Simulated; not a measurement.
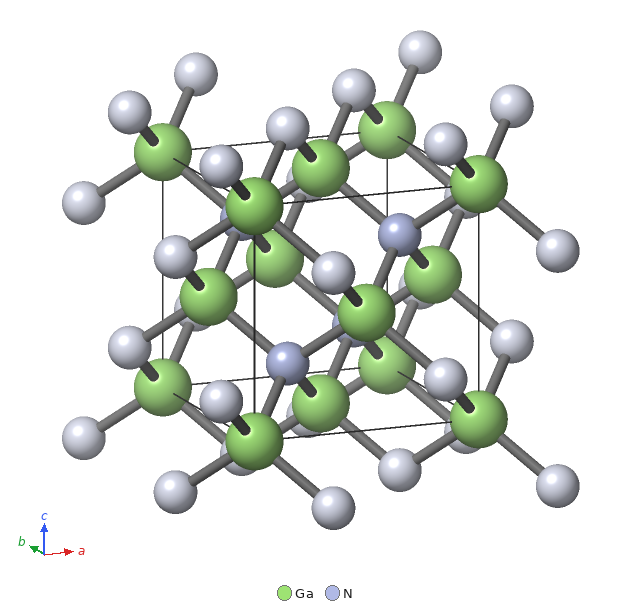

Ball-and-stick drawing of the structure, looking slightly off an axis. The wireframe shows the conventional unit cell. Bonded atoms from the next cells complete the picture, in fainter colours.

GaN, space group F-43m (No. 216), a = 4.48 Å, b = 4.48 Å, c = 4.48 Å, α = 90.00°, β = 90.00°, γ = 90.00°.

Level of theory: DFT PBEsol, scalar-relativistic, plane waves, PAW. Settings were 420 eV cutoff, k-points about 0.24 Å⁻¹ apart, no spin polarisation.

Question: Is it conducting or gapped at this level?

Answer: A semiconductor at this level, with a gap of 1.77 eV on the k-mesh (the true edges may lie between mesh points, so the gap can be somewhat smaller).

Question: What value of the electronic dielectric constant results?

Answer: ε∞ averages 5.9.

The cell started as a structure listed in the Materials Project. The cell was then strained or its atoms displaced on purpose. It went into a calculation with the program.

Cost: the PBEsol phonon run behind this took 1.7 min (wall time) on one thread of Intel Xeon at 2.5 GHz (Skylake/Cascade Lake), with a peak memory of 0.56 GiB. The host was shared with other jobs. The program was a development build.
